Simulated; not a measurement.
**Ni2Si: single-point calculation (part 2 of 2)**

Ni2Si (slab, 24 atoms in the cell); DFT, PBEsol, dispersion d4, plane waves, PAW, no spin polarisation; cutoff 420 eV, 9×7×1 k-mesh, Gaussian smearing of 0.1 eV. The structure derives from an entry of the Crystallography Open Database. The settings are looser than a standard set-up, so the numbers are not reference values.

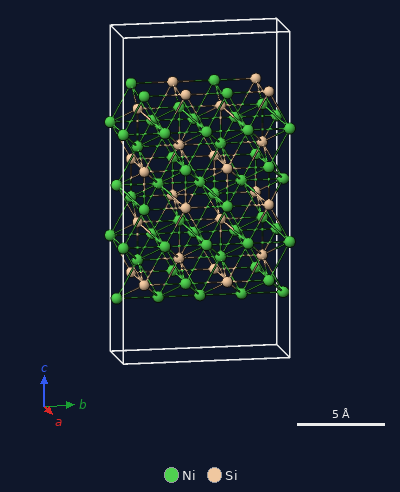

Fig. 1: The structure (ball-and-stick view of the 1 × 2 repeat of the cell, with the vacuum cut short, seen slightly off an axis). An atom can appear more than once, as a periodic image.

### Output, continued
```
  k-point 1: bands = ["-97.0480", "-97.0429", "-97.0391", "-97.0346", "-96.9790", "-96.9272", "-96.7946", "-96.7826", "-96.7697", "-96.7577", "-96.7559", "-96.7438", "-96.5844", "-96.5534", "-95.9967", "-95.9844", "-57.6654", "-57.6650", "-57.6605", "-57.6577", "-57.6548", "-57.6524", "-57.6487", "-57.6417", "-57.6141", "-57.5560", "-57.5530", "-57.5326", "-57.5252", "-57.5224", "-57.5128", "-57.5107", "-57.4670", "-57.4325", "-57.4309", "-57.3925", "-57.3905", "-57.3355", "-57.3300", "-57.3248",
      "-57.3233", "-57.3180", "-57.3150", "-57.3121", "-57.3111", "-57.3042", "-57.3016", "-57.2940", "-57.2899", "-57.2844", "-57.2692", "-57.2658", "-57.2545", "-57.2414", "-57.1551", "-57.1514", "-57.0372", "-56.9544", "-56.7289", "-56.6085", "-56.5366", "-56.5265", "-56.4627", "-56.4505", "-6.2701", "-5.6586", "-4.7693", "-3.8989", "-2.5725", "-2.5363", "-2.1521", "-1.6616", "-0.6039", "-0.0264", "0.1950", "0.3962", "0.7173", "1.1539", "1.1787", "1.3616",
      "1.4345", "1.4993", "1.6869", "1.8362", "1.9635", "1.9718", "2.0539", "2.1153", "2.2464", "2.2981", "2.3024", "2.3868", "2.5151", "2.6218", "2.6329", "2.6403", "2.6973", "2.8074", "2.8321", "2.8762", "2.9087", "2.9370", "2.9559", "3.1041", "3.1748", "3.2128", "3.3421", "3.4256", "3.5600", "3.5985", "3.7314", "3.7972", "3.8617", "3.9312", "4.0141", "4.0452", "4.1005", "4.1245", "4.1773", "4.2245",
      "4.2723", "4.2983", "4.3188", "4.4337", "4.4882", "4.5117", "4.5716", "4.5858", "4.7107", "4.7329", "4.8004", "4.8097", "4.8218", "4.8251", "4.8393", "4.8824", "4.9010", "4.9239", "4.9312", "4.9548", "5.0614", "5.1273", "5.1361", "5.1624", "5.3498", "5.4049", "5.4443", "5.4701", "5.5122", "5.5789", "5.5798", "5.7366", "5.7741", "5.7827", "5.8467", "5.8967", "5.9679", "6.2012", "6.2130", "6.5243",
      "6.7108", "6.8359", "7.1520", "7.1766", "7.8777", "8.0901", "8.3147", "8.4561", "8.7218", "9.0030", "9.0755", "9.1174", "9.3941", "9.5012", "9.5567", "9.5862", "9.7027", "9.8041", "9.8588", "10.0709", "10.1343", "10.2851", "10.5365", "10.6998", "11.2002", "11.2422", "11.3232", "11.4922", "11.6566", "11.7566", "12.2045", "12.6320"]
  k-point 2: bands = ["-97.0480", "-97.0429", "-97.0391", "-97.0346", "-96.9790", "-96.9272", "-96.7927", "-96.7844", "-96.7678", "-96.7595", "-96.7540", "-96.7457", "-96.5844", "-96.5534", "-95.9948", "-95.9863", "-57.6647", "-57.6644", "-57.6596", "-57.6585", "-57.6554", "-57.6524", "-57.6485", "-57.6416", "-57.6143", "-57.5558", "-57.5530", "-57.5318", "-57.5263", "-57.5221", "-57.5125", "-57.5114", "-57.4672", "-57.4312", "-57.4141", "-57.3743", "-57.3722", "-57.3335", "-57.3310", "-57.3292",
      "-57.3256", "-57.3248", "-57.3156", "-57.3146", "-57.3116", "-57.3069", "-57.3008", "-57.2993", "-57.2891", "-57.2875", "-57.2853", "-57.2799", "-57.2544", "-57.2414", "-57.1553", "-57.1515", "-57.0371", "-56.9544", "-56.7105", "-56.6272", "-56.5352", "-56.5280", "-56.4608", "-56.4524", "-5.9004", "-5.2977", "-4.4262", "-3.5965", "-3.5403", "-3.0716", "-2.5523", "-2.1025", "-0.8648", "-0.1866", "0.3780", "0.4766", "0.9347", "1.0977", "1.2286", "1.4364",
      "1.5183", "1.5582", "1.6709", "1.7764", "1.7815", "1.9866", "2.0104", "2.0425", "2.1121", "2.2442", "2.2715", "2.4654", "2.4954", "2.6053", "2.7266", "2.7633", "2.8002", "2.8646", "2.8935", "2.9168", "2.9417", "2.9425", "3.0005", "3.1505", "3.2075", "3.2957", "3.3693", "3.4840", "3.5892", "3.6236", "3.6611", "3.8323", "3.9338", "3.9354", "3.9804", "4.0539", "4.1062", "4.1578", "4.1740", "4.2491",
      "4.2625", "4.2969", "4.4168", "4.4239", "4.4919", "4.5119", "4.5297", "4.6350", "4.6664", "4.7278", "4.7695", "4.7774", "4.7843", "4.8230", "4.8658", "4.8738", "4.9085", "4.9164", "4.9386", "4.9751", "4.9978", "5.0223", "5.0612", "5.0871", "5.1943", "5.2545", "5.3389", "5.3796", "5.4474", "5.4746", "5.5108", "5.6569", "5.6830", "5.7706", "5.7845", "6.0538", "6.2050", "6.2655", "6.7036", "6.9304",
      "7.1034", "7.4838", "7.5367", "7.7875", "8.2648", "8.2723", "8.5329", "8.6309", "8.6567", "8.7080", "9.0160", "9.1795", "9.2924", "9.3379", "9.4228", "9.5273", "9.7499", "9.9080", "9.9182", "9.9282", "10.1018", "10.1924", "10.3443", "10.7109", "10.9777", "11.0646", "11.4678", "11.5446", "11.6795", "11.8625", "12.1341", "12.5645"]
  k-point 19: bands = ["-97.0479", "-97.0428", "-97.0390", "-97.0345", "-96.9788", "-96.9269", "-96.7902", "-96.7872", "-96.7654", "-96.7623", "-96.7515", "-96.7484", "-96.5843", "-96.5534", "-95.9921", "-95.9890", "-57.6651", "-57.6641", "-57.6605", "-57.6593", "-57.6567", "-57.6533", "-57.6491", "-57.6425", "-57.6155", "-57.5566", "-57.5541", "-57.5325", "-57.5293", "-57.5231", "-57.5131", "-57.5126", "-57.4687", "-57.4339", "-57.3860", "-57.3574", "-57.3465", "-57.3441", "-57.3300", "-57.3289",
      "-57.3276", "-57.3248", "-57.3201", "-57.3173", "-57.3128", "-57.3118", "-57.3088", "-57.3071", "-57.2952", "-57.2905", "-57.2876", "-57.2841", "-57.2548", "-57.2420", "-57.1554", "-57.1521", "-57.0372", "-56.9542", "-56.6834", "-56.6538", "-56.5332", "-56.5303", "-56.4579", "-56.4551", "-3.6626", "-3.2685", "-3.0872", "-3.0629", "-2.7856", "-2.5651", "-2.3958", "-1.8698", "-0.9573", "-0.9394", "-0.6839", "-0.6542", "-0.4243", "-0.2401", "-0.1779", "0.3540",
      "1.0143", "1.4140", "1.4884", "1.6788", "1.8589", "1.9558", "2.0383", "2.1573", "2.2385", "2.3478", "2.3746", "2.4591", "2.6033", "2.6729", "2.8076", "2.8390", "2.9206", "3.0228", "3.0389", "3.0905", "3.1369", "3.1682", "3.2094", "3.2405", "3.2833", "3.3633", "3.4732", "3.5952", "3.6481", "3.7144", "3.7529", "3.7779", "3.7943", "3.8160", "3.8444", "3.8661", "3.9041", "3.9509", "3.9910", "4.0043",
      "4.1043", "4.1388", "4.2116", "4.2524", "4.3179", "4.3528", "4.4050", "4.5024", "4.5190", "4.5322", "4.5605", "4.6068", "4.6116", "4.6376", "4.6849", "4.7141", "4.7284", "4.7549", "4.7916", "4.8265", "4.8635", "4.8918", "4.9101", "4.9144", "4.9441", "4.9629", "5.0167", "5.0760", "5.1855", "5.3155", "5.3435", "5.3765", "5.4309", "5.4742", "5.5234", "5.5489", "5.6869", "5.7412", "5.8216", "5.9505",
      "6.0249", "6.1307", "6.2380", "6.4313", "6.5285", "6.9345", "7.0084", "7.1477", "7.7224", "8.1597", "8.4893", "9.0947", "9.6752", "9.9306", "10.2295", "10.4020", "10.6667", "11.1066", "11.2218", "11.3975", "11.6997", "11.8636", "11.9151", "12.1835", "12.2719", "12.4678", "12.6433", "12.7029", "12.8545", "12.9360", "12.9743", "13.4907"]
```

The run was set up as follows.

### Input
```yaml
crystal:
  lattice:
    - [3.8684636528, 0.0, 0.0]
    - [0.0, 4.9169852583, 0.0]
    - [0.0, 0.0, 27.2840219222]
  atoms:
    - { symbol: Ni, position: [0.5, 0.0, 0.2748861594] }
    - { symbol: Ni, position: [0.5, 0.5, 0.2748861594] }
    - { symbol: Si, position: [0.0, 0.25, 0.3158159486] }
    - { symbol: Ni, position: [0.0, 0.75, 0.3158159486] }
    - { symbol: Si, position: [0.5, 0.75, 0.3567457378] }
    - { symbol: Ni, position: [0.5, 0.25, 0.3567457378] }
    - { symbol: Ni, position: [0.0, 0.0, 0.397675527] }
    - { symbol: Ni, position: [0.0, 0.5, 0.397675527] }
    - { symbol: Si, position: [0.5, 0.25, 0.4386053162] }
    - { symbol: Ni, position: [0.5, 0.75, 0.4386053162] }
    - { symbol: Si, position: [0.0, 0.75, 0.4795351054] }
    - { symbol: Ni, position: [0.0, 0.25, 0.4795351054] }
    - { symbol: Ni, position: [0.5, 0.0, 0.5204648946] }
    - { symbol: Ni, position: [0.5, 0.5, 0.5204648946] }
    - { symbol: Si, position: [0.0, 0.25, 0.5613946838] }
    - { symbol: Ni, position: [0.0, 0.75, 0.5613946838] }
    - { symbol: Si, position: [0.5, 0.75, 0.602324473] }
    - { symbol: Ni, position: [0.5, 0.25, 0.602324473] }
    - { symbol: Ni, position: [0.0, 0.0, 0.6432542622] }
    - { symbol: Ni, position: [0.0, 0.5, 0.6432542622] }
    - { symbol: Si, position: [0.5, 0.25, 0.6841840514] }
    - { symbol: Ni, position: [0.5, 0.75, 0.6841840514] }
    - { symbol: Si, position: [0.0, 0.75, 0.7251138406] }
    - { symbol: Ni, position: [0.0, 0.25, 0.7251138406] }
basis:
  ecutwfc: 420
kpoints:
  mp_grid: { grid: [9, 7, 1] }
hamiltonian:
  xc: pbesol
  dispersion: d4
scf:
  occupations: { method: gaussian, width: 0.1 }
  convergence: { dr2_threshold: 1.0e-05 }
output:
  forces: true
  eigenvalues: true
  stress: true
efield:
  axis: 3
  dipole_correction: true
  ramp_width: 0.04
```

Command:
```bash
dft run input.yaml --threads 4 --pin off --max-ram 10240MiB --backend cpu --events-out ev --progress --plain --runs-dir out
```

### Results in brief

```json
{"quantity": "outcome", "value": "converged"}
{"quantity": "electrons treated", "value": "320"}
{"quantity": "free energy", "value": "−97864.6792 eV"}
{"quantity": "Fermi energy", "value": "6.246 eV"}
{"quantity": "gap on the k-point mesh", "value": "none (metallic)"}
{"quantity": "largest force (length of the vector)", "value": "1.664 eV/Å"}
{"quantity": "hardware", "value": "4 threads of Intel Xeon (Granite Rapids), 32 GiB of memory available, shared host"}
{"quantity": "wall time", "value": "46 s (CPU time 3 min)"}
{"quantity": "peak memory", "value": "2.9 GiB"}
```

Settings noted for this run: hamiltonian.dispersion set to d4; scf.convergence.dr2_threshold set to 1e-05. These settings are looser than, or depart from, a standard set-up, so the numbers are not reference values for this system. Warnings of the run: the SCF threshold is loose for the printed forces; the SCF threshold is looser than advised for the printed stress. The run has no spin polarisation, so a magnetic state may lie lower.
